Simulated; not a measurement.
System: MnSn2.

Input

```
crystal:
  lattice:
    - [-3.185183553, 3.185183553, 2.6074969189]
    - [3.185183553, -3.185183553, 2.6074969189]
    - [3.185183553, 3.185183553, -2.6074969189]
  atoms:
    - { symbol: Mn, position: [0.75, 0.75, 0.0], spin: 2.44 }
    - { symbol: Mn, position: [0.25, 0.25, 0.0], spin: 2.44 }
    - { symbol: Sn, position: [0.1640151111, 0.6640151111, 0.8280302221] }
    - { symbol: Sn, position: [0.6640151111, 0.8359848889, 0.5] }
    - { symbol: Sn, position: [0.8359848889, 0.3359848889, 0.1719697779] }
    - { symbol: Sn, position: [0.3359848889, 0.1640151111, 0.5] }
basis:
  ecutwfc: 420
kpoints:
  mp_grid: { grid: [8, 8, 8] }
hamiltonian:
  xc: pbesol
scf:
  occupations: { method: gaussian, width: 0.1 }
output:
  forces: true
  stress: true
  eigenvalues: true
  populations: true
  write_density: true
  write_potential: true
  elf: true
  volumetric_format: npy
magnetization:
  spin_polarized: true
relax:
  adjacent_minimum: "off"
  f_tol: 0.01
  max_steps: 30
  cell: { stress_tol: 0.1, fix: [volume] }
```

Run with:

```sh
dft run input.yaml --threads 1 --pin off --max-ram 2560MiB --backend cpu --events-out ev --progress --plain --runs-dir out
```

Below, planes, directions and counts refer to the conventional cell (a = 6.37 Å, b = 6.37 Å, c = 5.22 Å, α = 90.00°, β = 90.00°, γ = 90.00°).

The fields are those of the run's last geometry, not of the input's.

Space group I4/mcm; changed on purpose from its base cell (volume × 0.94, shape and atoms relaxed); computed pressure about 7 GPa in this cell; spin-polarised.

Theory: DFT PBEsol, scalar-relativistic, plane waves, PAW.

> What can the converged valence pseudo-density, electron localisation function and spin density tell about the bonding?

Mn–Mn (2.61 Å): ρ at the midpoint is about 0.33 e/Å³; the ELF is about 0.35 at the midpoint.
The largest spin moments sit on Mn: +2.0 μB (×4) in one cell of 12 atoms, with smaller moments on Sn (up to −0.05 μB): parallel main moments (a ferromagnetic arrangement) in this solution. The cell of the calculation (6 atoms) carries 3.8 μB of net spin moment.

> Metal or insulator at this level of theory?

It is metallic or semimetallic at this level of theory: no gap opens.

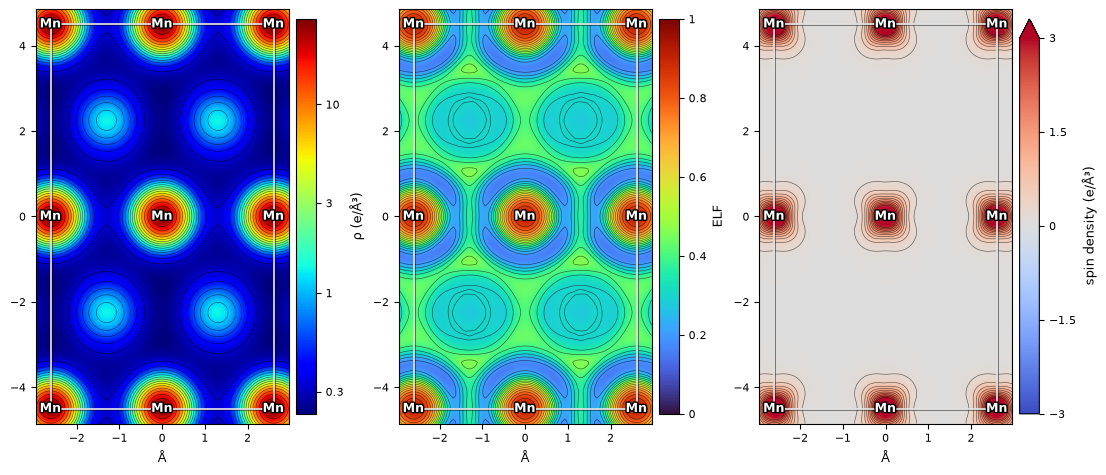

Computed valence pseudo-density, electron localisation function and spin density on the (110) plane of the conventional cell, in this order. Atoms just off the plane (Sn, 0.8 Å away) can leave unmarked features too.

In a PAW calculation such maps are meaningful between the atoms, not at the nuclei.

Timing: a run of the PBEsol fixed-volume relaxation behind this (6 atoms in its input) took 3.4 min on one thread of Intel Xeon Platinum 8259CL (Skylake/Cascade Lake), with a peak memory of 0.84 GiB. The host was shared, so the time is rough. The program was a development build.
